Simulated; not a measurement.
AlGaN₂: single-point calculation (part 2 of 2)

The same run, continued: AlGaN₂ (slab, 12 atoms in the cell); DFT PBE, scalar-relativistic, plane waves, PAW, no spin polarisation; cutoff 420 eV, 9×9×1 k-mesh, Gaussian smearing of 0.05 eV. The structure derives from a Materials Project entry. It belongs to a series of runs on one base structure; here: (0 0 1) slab cut from the bulk.

Output, continued:
```
--- Per-component energies (eV) ---
  E_band       = -551.048845
  E_kinetic    = 1205.859120
  E_local      = -73831.101833  (includes V_loc(G=0)·N_el)
  E_nonlocal   = 1588.732932
  E_hartree    = 36290.103636
  E_xc         = -686.616528
  E_vxc        = -719.223142  (∫ρ·V_xc dr)
  E_paw        = -8144.137100  (= ΣΔE_a)
  E_vpaw       = -1379.121723  (= ΣTr[D̂ρ^β])
  E_aug_tail   = 0.000444  (compensation charges beyond the density's cutoff)
  E_efield     = 0.009282  (sawtooth field / dipole correction)
  E_vefield    = 3.614003  (∫n·V_field dr)
  E_ewald      = 28304.706987
  E_smearing   = -0.019700  (= −TS)
  E_closure    = -0.000000  (closes the sum)
  Σ components = -15272.462760   (vs F -15272.462760, Δ=0.00e0)
--- Forces (eV/Å), atoms counted from 1 ---
  atom   1  Al     0.00000000     0.00000000     0.07072492
  atom   2  N     -0.00000000    -0.00000000    -0.58864274
  atom   3  Ga     0.00000000    -0.00000000     0.78403576
  atom   4  N     -0.00000000     0.00000000    -0.50594115
  atom   5  Al     0.00000000     0.00000000     0.60495422
  atom   6  N     -0.00000000    -0.00000000    -0.58231001
  atom   7  Ga     0.00000000    -0.00000000     0.55631300
  atom   8  N     -0.00000000     0.00000000    -0.57493305
  atom   9  Al     0.00000000     0.00000000     0.77270374
  atom  10  N     -0.00000000    -0.00000000    -0.95031216
  atom  11  Ga     0.00000000    -0.00000000     1.84938259
  atom  12  N     -0.00000000     0.00000000    -1.43586104
  max |Σ_I F_I| component: 1.14e-4 eV/Å
--- Stress (GPa, compression-positive) ---
       -1.029187       0.000000      -0.000000
        0.000000      -1.029187      -0.000000
       -0.000000       0.000000       0.805878
  P = ⅓ Tr σ = -0.4175 GPa (-4.175 kbar)
--- Band table (eV; the first three rows and the last of 12) ---
  k-point 0: bands = ["-15.0753", "-14.5619", "-13.8892", "-13.4157", "-12.9555", "-12.9555", "-12.7254", "-12.7254", "-12.5521", "-12.3309", "-11.8679", "-11.8679", "-11.8356", "-11.6306", "-11.6306", "-11.1897", "-10.5376", "-10.5376", "-10.2803", "-10.2803", "-9.6576", "-5.7465", "-4.3513", "-2.7246", "-1.8667", "-1.2104", "-1.2104", "-0.1465", "-0.1032", "-0.1032", "0.2833", "0.2833", "0.9917", "0.9917", "1.3660", "1.3660", "1.4103", "2.1797", "2.9329", "2.9329", "4.1109", "5.1610", "5.4309", "6.3379", "6.6837", "6.7350", "7.8395", "8.5092", "9.3963", "9.9014", "10.3630"]
  k-point 1: bands = ["-14.9515", "-14.4881", "-13.7798", "-13.3481", "-12.9345", "-12.9320", "-12.7439", "-12.7254", "-12.4512", "-12.2511", "-11.8467", "-11.8407", "-11.7850", "-11.6483", "-11.6309", "-11.1117", "-10.5154", "-10.5106", "-10.2971", "-10.2812", "-9.5751", "-5.5876", "-4.2348", "-2.7159", "-2.1024", "-1.6124", "-1.3382", "-0.8499", "-0.5645", "-0.2767", "-0.0033", "0.1543", "0.4089", "0.6974", "0.8215", "1.2474", "1.6780", "2.1420", "2.3334", "2.7601", "4.6395", "5.6320", "6.0006", "6.8305", "6.9534", "7.2522", "8.4023", "8.6078", "9.2007", "9.6010", "9.6930"]
  k-point 2: bands = ["-14.6358", "-14.3132", "-13.5056", "-13.1798", "-12.8865", "-12.8446", "-12.7600", "-12.7191", "-12.1835", "-12.0365", "-11.7972", "-11.7399", "-11.6842", "-11.6562", "-11.6259", "-10.9000", "-10.4623", "-10.4044", "-10.3200", "-10.2797", "-9.3344", "-5.1758", "-4.0556", "-3.4488", "-2.6454", "-2.3204", "-1.9999", "-1.6456", "-1.4551", "-0.9982", "-0.6689", "-0.5362", "-0.1717", "0.1876", "0.4436", "0.9099", "0.9524", "2.0855", "2.3568", "2.3930", "5.3500", "6.2361", "6.7901", "7.2300", "7.3901", "7.8494", "8.2676", "8.6566", "8.8359", "9.1455", "9.5842"]
  k-point 11: bands = ["-14.1796", "-13.7496", "-13.1043", "-12.8816", "-12.7897", "-12.7283", "-12.5881", "-12.2210", "-11.7865", "-11.6957", "-11.6405", "-11.5763", "-11.4006", "-11.1062", "-11.0223", "-10.4328", "-10.3489", "-10.3049", "-9.9426", "-9.8528", "-8.2323", "-5.3334", "-4.6766", "-4.5862", "-4.2013", "-3.6392", "-3.6171", "-3.0200", "-2.5341", "-2.4822", "-2.3254", "-2.2599", "-1.6302", "-1.5213", "-0.8549", "-0.3154", "-0.3117", "0.5820", "2.4486", "4.0039", "5.1614", "6.4454", "6.8356", "7.4565", "8.0845", "8.2984", "8.4010", "9.0332", "9.2487", "9.3201", "9.8368"]
```

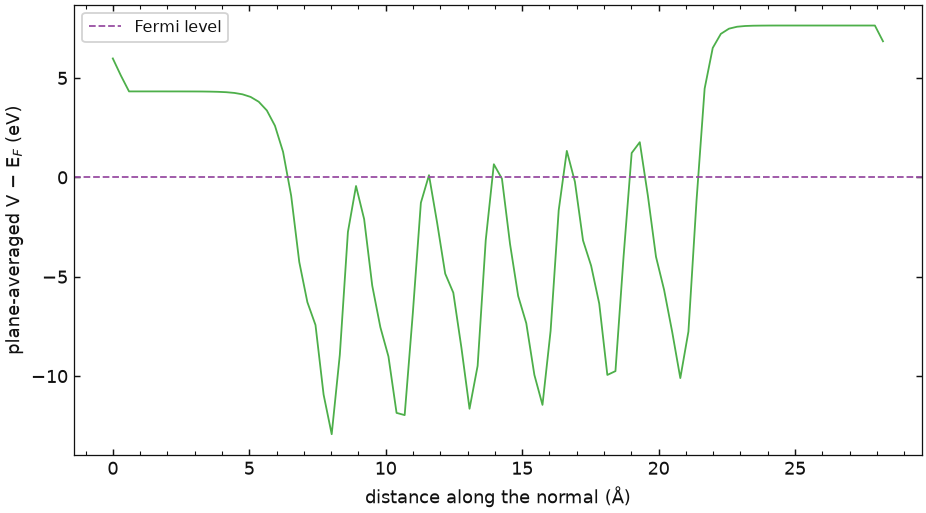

Fig. 1: Plane average of the electrostatic potential energy of an electron across the cell, from the Fermi level. The vacuum level lies 7.64 eV above the Fermi level on the upper side and 4.32 eV on the lower.

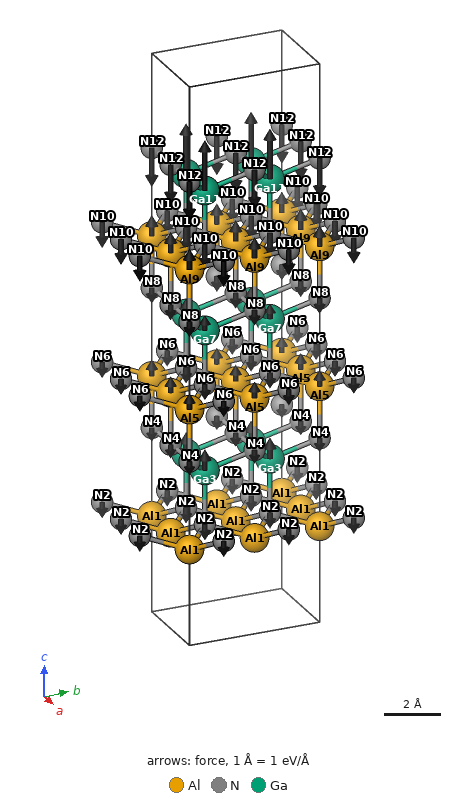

Fig. 2: Forces on the atoms as black arrows (ball-and-stick view of the 2 × 2 repeat of the cell, with the vacuum cut short, seen slightly off an axis; bonded neighbours outside the cell are drawn too; atoms are numbered from 1 in the order of the input); the smallest are left out. The largest act on Ga11 (1.85 eV/Å); N12 (1.44 eV/Å); N10 (0.95 eV/Å); Ga3 (0.78 eV/Å), among others. The geometry is not a stationary point of this energy.

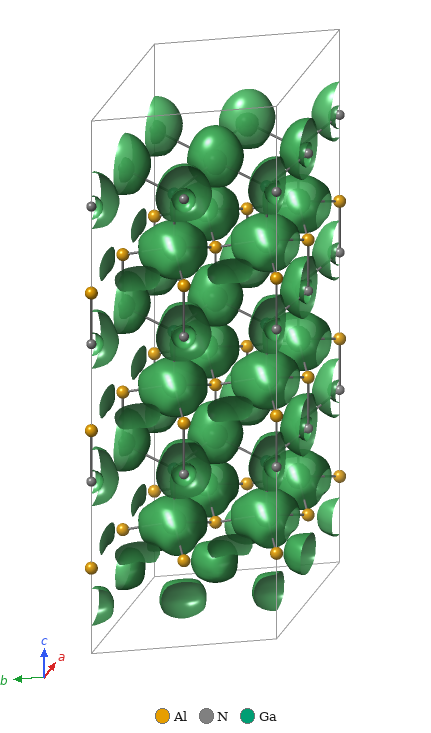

Fig. 3: Isosurface of the electron localisation function at 0.65 (green), seen at an oblique angle. Only the valence region is drawn (cores and ρ < 0.01 e/Å³ removed). Sticks mark near contacts. Values along the shortest contacts: Al–N (1.91 Å): the ELF is about 0.90 at the midpoint. Ga–N (1.95 Å): the ELF is about 0.45 at the midpoint. Core electrons are frozen (PAW), so the fields are smoothed inside the atomic spheres.

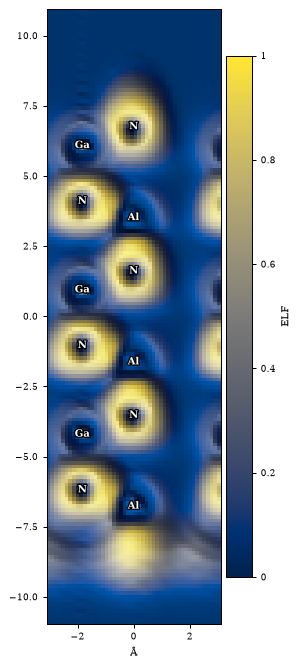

Fig. 4: Electron localisation function on the (110) plane of the calculation cell, a cut from vacuum to vacuum. The section cuts through Al, N and Ga sites. Al–N (1.91 Å): the ELF is about 0.90 at the midpoint. Ga–N (1.95 Å): the ELF is about 0.45 at the midpoint.

The run was set up as follows.

Input:
```yaml
crystal:
  lattice:
    - [3.1722208064, 0.0, 0.0]
    - [-1.5861104032, 2.7472238048, 0.0]
    - [0.0, 0.0, 28.5197128869]
  atoms:
    - { symbol: Al, position: [0.0, 0.0, 0.2629759994] }
    - { symbol: "N", position: [0.6666666667, 0.3333333333, 0.2832386028] }
    - { symbol: Ga, position: [0.6666666667, 0.3333333333, 0.3527727324] }
    - { symbol: "N", position: [0.0, 0.0, 0.3763769218] }
    - { symbol: Al, position: [0.0, 0.0, 0.4432995388] }
    - { symbol: "N", position: [0.6666666667, 0.3333333333, 0.4635621422] }
    - { symbol: Ga, position: [0.6666666667, 0.3333333333, 0.5330962717] }
    - { symbol: "N", position: [0.0, 0.0, 0.5567004612] }
    - { symbol: Al, position: [0.0, 0.0, 0.6236230782] }
    - { symbol: "N", position: [0.6666666667, 0.3333333333, 0.6438856815] }
    - { symbol: Ga, position: [0.6666666667, 0.3333333333, 0.7134198111] }
    - { symbol: "N", position: [0.0, 0.0, 0.7370240006] }
basis:
  ecutwfc: 420
kpoints:
  mp_grid: { grid: [9, 9, 1] }
hamiltonian:
  xc: pbe
scf:
  occupations: { method: gaussian, width: 0.05 }
output:
  forces: true
  stress: true
  eigenvalues: true
  write_density: true
  write_potential: true
  elf: true
  volumetric_format: npy
efield:
  axis: 3
  dipole_correction: true
  ramp_width: 0.04
```

Run as:
```bash
dft run input.yaml --threads 1 --pin off --max-ram 2560MiB --backend cpu --events-out ev --progress --plain --runs-dir out
```

Key numbers:

- outcome: converged
- electrons treated: 78
- free energy: −15272.4628 eV
- work function, top face: 7.64 eV
- work function, bottom face: 4.32 eV
- Fermi energy: 2.449 eV
- gap on the k-point mesh: none (metallic)
- work function (upper face): 7.64 eV
- largest force (length of the vector): 1.849 eV/Å
- hardware: 1 thread of Arm Neoverse V1, 24 GiB of memory available, shared host
- wall time: 34 s
- peak memory: 0.47 GiB

Notes:

The program warns: the exchange-correlation potential is rough where the density is thin.
